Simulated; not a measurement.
# Run report: Ti, single-point calculation

System: Ti (1 atom in the cell).
Method: DFT PBEsol, scalar-relativistic, plane waves, PAW, no spin polarisation.

The structure derives from an entry of the Crystallography Open Database.

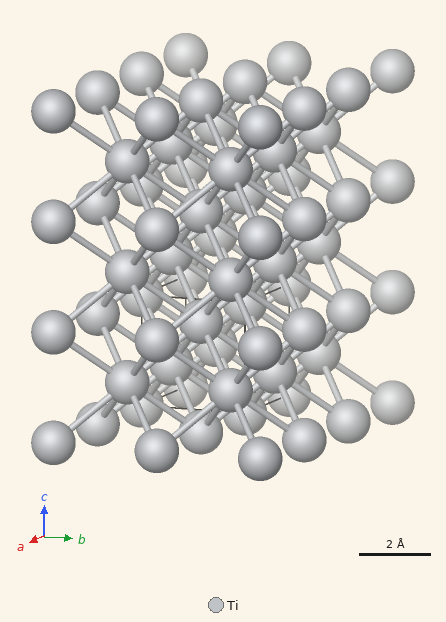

The input geometry (ball-and-stick view of the cell 2 times as large as that of the calculation, set on its symmetry axes, repeated 3 × 2 × 3, seen slightly off an axis). An atom can appear more than once, as a periodic image. Near neighbours in the periodic cell (some may lie outside the picture): Ti has 8 Ti at 2.78 Å.

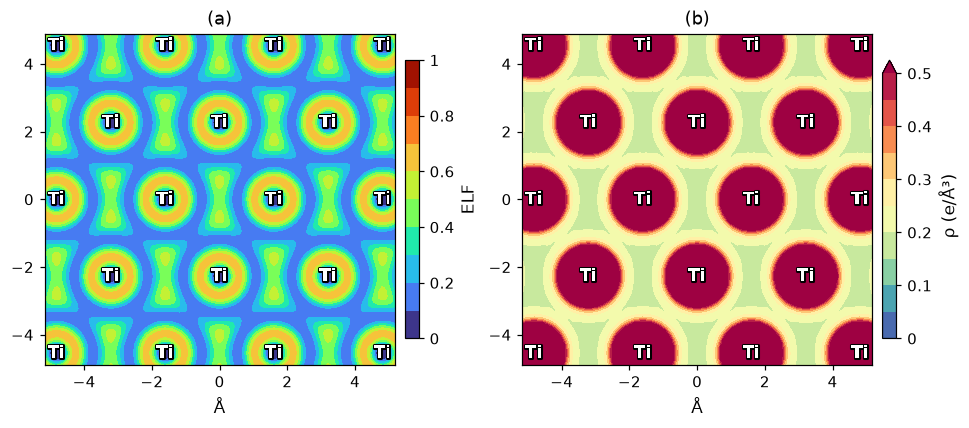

(a) electron localisation function; (b) valence charge density (pseudo) on the (101) plane of the conventional cell. The section cuts through Ti sites. Ti–Ti (2.78 Å): ρ is about 0.2 e/Å³ halfway; the ELF is about 0.20 at the midpoint; no shared electron pair. Away from the nuclei the density in this plane falls to 0.19 e/Å³ at its lowest. The strong features right at Ti lie inside the PAW spheres (semicore, d or f shells) and say nothing about bonding. In a PAW calculation such maps are meaningful between the atoms, not at the nuclei.

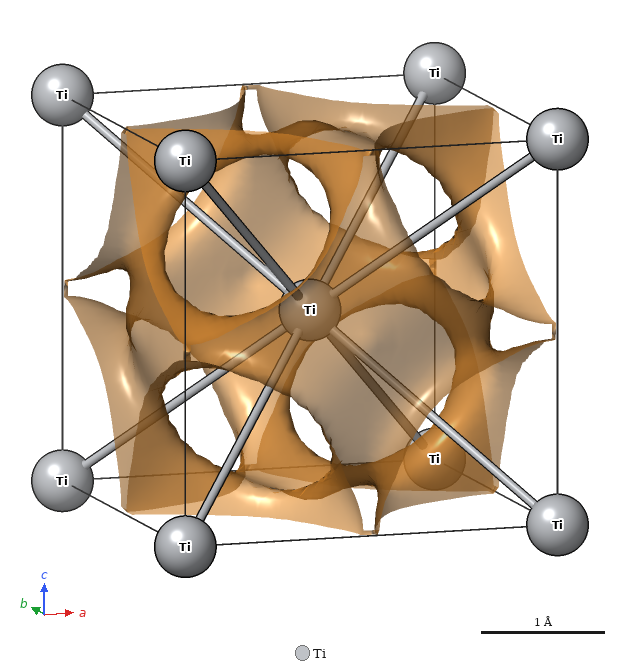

Isosurface of the ELF at 0.45 (orange), seen slightly off an axis. Core shells and regions of very low density are left out. Sticks mark near contacts. The outline is the cell set on symmetry axes. The ELF exceeds this value in one network that runs through the whole crystal, counted in one cell of 2 atoms.  Values along some short contacts: Ti–Ti (2.78 Å): the ELF is about 0.20 at the midpoint; no shared electron pair.

The input that produced these results follows, with the program's output.

### Input file
```yaml
crystal:
  lattice:
    - [-1.6051160629, 1.6051160629, 1.6051160629]
    - [1.6051160629, -1.6051160629, 1.6051160629]
    - [1.6051160629, 1.6051160629, -1.6051160629]
  atoms:
    - { symbol: Ti, position: [0.0, 0.0, 0.0] }
basis:
  ecutwfc: 420
kpoints:
  mp_grid: { grid: [28, 28, 28] }
hamiltonian:
  xc: pbesol
scf:
  occupations: { method: gaussian, width: 0.15 }
output:
  forces: true
  stress: true
  eigenvalues: true
  write_density: true
  write_potential: true
  elf: true
  volumetric_format: npy
```

Run as:
```bash
dft run input.yaml --threads 1 --pin off --max-ram 2560MiB --backend cpu --events-out ev --progress --plain --runs-dir out
```

### Output
```
Engine: dft, x86_64-unknown-linux-gnu
Pseudopotentials: kind: paw
Pseudopotential: Ti, paw, valence charge 12, recommended cutoff 420 eV (normal), Ti.paw
Functional definition: PBEsol
  exchange = pbesol_x
  correlation = pbesol_c
Crystal: 1 atoms, lattice volume = 16.542 Å³
Basis set: ecut = 420 eV, 321 PW (Γ), exchange–correlation on 40×40×40 points (8 copies of the dense FFT grid, shifted against one another)
Bands: 10, of which v1, the nominal top of the filled ones, is band 6 counted from 1 (5 counted from 0)
Symmetry: 48 space group operations
Space group: Im-3m (ITA 229), of the structure as read, at distance tolerance 2.5e-5 Å
k-points: 624 of 21952
Non-local potential: Ti, projectors of the file, l = 0: 3, l = 1: 2, l = 2: 3, l = 3: 1
PAW form: soft (Blöchl's): semilocal exchange-correlation on the pseudo side does not see the compensation charge
PAW frozen core: Ti, regenerated for the run's functional, and the local potential with it (the file was generated under x = pbe(κ = 0.804, μ = 0.2195149727645171), c = pbe(β = 0.06672455060314922))
PAW one-centre angular grid: Ti, 590 points (default); XC on 64 Gauss nodes
Initial density: superposition of atomic densities (neutral atoms: chi_scale 0, normalization atom), corrected by the library's trained network
Initial wavefunctions: pseudopotential atomic-orbital guess
Functional: x = pbesol(κ = 0.804, μ = 0.12345679012345678), c = pbesol(β = 0.046)
SCF iter   1: F=—  HF=-2473.805781 eV  |F-HF|=—  |Δ(HF+E_count)|=         —  Δρ=5.26e-3  dr2=2.69e-3  ethr=1.77e-3  ⟨swp⟩=4.4  Hψ=32415  notcnv=0
preconditioner: auto → none  [metal: Δε(μ)=0.002 eV  Ē_g=4.372 eV  σ=0.150 eV  W_gap=0.01  n_scr=0 (ndim 8)  ℏωp=18.3 eV  f_vac=0.000  D(μ)=2.14/eV (n_scr^D=42)]
SCF iter   2: F=—  HF=-2473.804738 eV  |F-HF|=—  |Δ(HF+E_count)|=   1.04e-3  Δρ=1.48e-3  dr2=3.07e-4  ethr=2.24e-5  ⟨swp⟩=2.2  Hψ=15070  notcnv=0
SCF iter   3: F=—  HF=-2473.804685 eV  |F-HF|=—  |Δ(HF+E_count)|=   5.24e-5  Δρ=8.03e-4  dr2=4.45e-5  ethr=2.56e-6  ⟨swp⟩=2.2  Hψ=8293  notcnv=0  defer=2
SCF iter   4: F=—  HF=-2473.804689 eV  |F-HF|=—  |Δ(HF+E_count)|=   3.89e-6  Δρ=1.35e-4  dr2=1.29e-6  ethr=3.71e-7  ⟨swp⟩=1.0  Hψ=6209  notcnv=0  defer=2
iter 5 did not close the SCF: its close was put off for the readings that it lacked (scf_convergence_deferred on its scf_iter line)
SCF iter   5: F=-2473.804689 eV  HF=-2473.804689 eV  |F-HF|=2.24e-10  |Δ(HF+E_count)|=   1.44e-7  Δρ=9.59e-6  dr2=5.89e-9  ethr=1.07e-8  ⟨swp⟩=1.0  Hψ=6209  notcnv=0  defer=2
SCF iter   6: F=-2473.804689 eV  HF=-2473.804689 eV  |F-HF|=3.64e-12  |Δ(HF+E_count)|=  7.15e-10  Δρ=5.64e-7  dr2=1.78e-11  ethr=4.91e-11  ⟨swp⟩=3.8  Hψ=27705  notcnv=0
SCF 1 converged in 6 iterations: F = -2473.804689 eV  dr2 = 1.78e-11
  greatest PAW one-centre occupation: 0.999 electrons in one spin orbital (limit 2), on the Ti atom at site 0 (counted from 0), in its partial waves of l = 0
SCF converged after 6 iterations
Free energy (F): -2473.804689 eV
Harris-Foulkes:  -2473.804689 eV  (|F-HF|=3.64e-12)
Internal energy: -2473.780605 eV  (E = F + TS)
E sigma→0 (E₀):  -2473.792647 eV
Entropy (-TS):   -0.024084 eV (-24.084 meV/atom)
Fermi energy:    13.767114 eV
--- Per-component energies (eV) ---
  E_band       = -146.981629
  E_kinetic    = 273.661574
  E_local      = -787.011986  (includes V_loc(G=0)·N_el)
  E_nonlocal   = 9.812862
  E_hartree    = 324.759412
  E_xc         = -96.980468
  E_vxc        = -121.883211  (∫ρ·V_xc dr)
  E_paw        = -1022.837042  (= ΣΔE_a)
  E_vpaw       = -171.079745  (= ΣTr[D̂ρ^β])
  E_aug_tail   = 0.000120  (compensation charges beyond the density's cutoff)
  E_ewald      = -1175.324462
  E_core_change = 0.139384  (= ΣΔE_core)
  E_smearing   = -0.024084  (= −TS)
  E_closure    = 0.000000  (closes the sum)
  Σ components = -2473.804689   (vs F -2473.804689, Δ=0.00e0)
--- Forces (eV/Å), atoms counted from 1 ---
  atom   1  Ti    -0.00000000    -0.00000000     0.00000000
  max |Σ_I F_I| component: 9.66e-32 eV/Å
--- Stress (GPa, compression-positive) ---
        0.039370       0.000000       0.000000
        0.000000       0.039370      -0.000000
        0.000000      -0.000000       0.039370
  P = ⅓ Tr σ = 0.0394 GPa (0.394 kbar)
--- Band table (eV; the first three rows and the last of 624) ---
  k-point 0: bands = ["-42.3872", "-18.2923", "-18.2923", "-18.2923", "7.7418", "14.8017", "14.8017", "14.8017", "16.6900", "16.6900"]
  k-point 1: bands = ["-42.3851", "-18.3029", "-18.2955", "-18.2924", "7.7878", "14.7798", "14.7964", "14.8360", "16.6628", "16.6911"]
  k-point 2: bands = ["-42.3791", "-18.3340", "-18.3049", "-18.2926", "7.9244", "14.7157", "14.7769", "14.9382", "16.5896", "16.6951"]
  k-point 623: bands = ["-42.1086", "-18.8391", "-18.8391", "-18.8391", "11.4911", "11.4911", "17.9698", "17.9698", "17.9698", "22.5114"]
```

### Summary

| quantity | value |
| --- | --- |
| outcome | converged |
| space group (tolerance 0.01 Å) | Im-3m (229) |
| electrons treated | 12 |
| free energy | −2473.8047 eV |
| Fermi energy | 13.767 eV |
| gap on the k-point mesh | none (metallic) |
| pressure | 0.04 GPa |
| largest force (length of the vector) | under 0.001 eV/Å |
| hardware | 1 thread of Intel Xeon @ 2.90GHz (Ice Lake), 192 GiB of memory available, shared host |
| wall time | 6.5 s |
| peak memory | 0.45 GiB |
